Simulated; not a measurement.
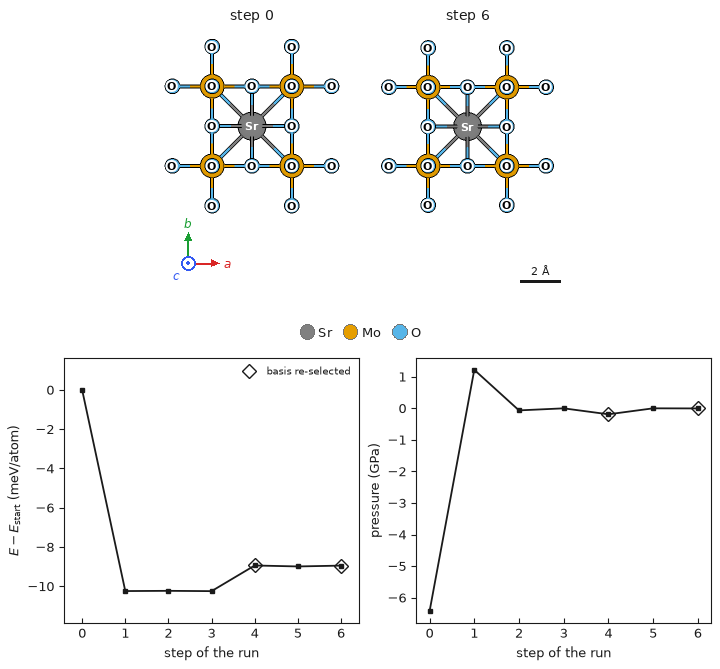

First and last geometry of a relaxation of a crystal of SrMoO$_{3}$ (set up in Pm-3m), with the history of the run. A ball-and-stick model of the cell of the calculation, seen along the c axis.

Case: relaxed again under DFT PBEsol, scalar-relativistic, plane waves, PAW.

All numbers below come from DFT PBEsol, scalar-relativistic, plane waves, PAW. Set-up: plane-wave cutoff 420 eV; k-point mesh 10 × 10 × 10; occupations gaussian; smearing width 0.1 eV; no spin polarisation; cell and atoms relaxed; force threshold 0.005 eV/Å; at most 50 steps.

> Read the history and describe the run.

It converged. The atoms keep their places relative to the cell (all moves are under 0.005 Å). Cell: a = b = c 3.997 → 3.951 Å (−1.1 %). Volume −3.4 %. Some distances before and after: Mo–Sr 3.461 → 3.422 Å, O–Sr 2.826 → 2.794 Å, Mo–O 1.998 → 1.975 Å. The space group stays Pm-3m (No. 221). After 4 accepted moves (6 points after the start) the energy has fallen by 8.9 meV per atom. All forces vanish by symmetry, so only the cell relaxes. The pressure goes from −6.43 to 0.00 GPa. The SCF was repeated twice at an unchanged geometry on a basis and grid sized afresh for the cell, which shifted the energy by 1.3 meV per atom at most. The run took 11 s on 2 threads of AMD EPYC 9B14 (Zen 4), with other jobs on the host, peak memory 0.47 GiB.
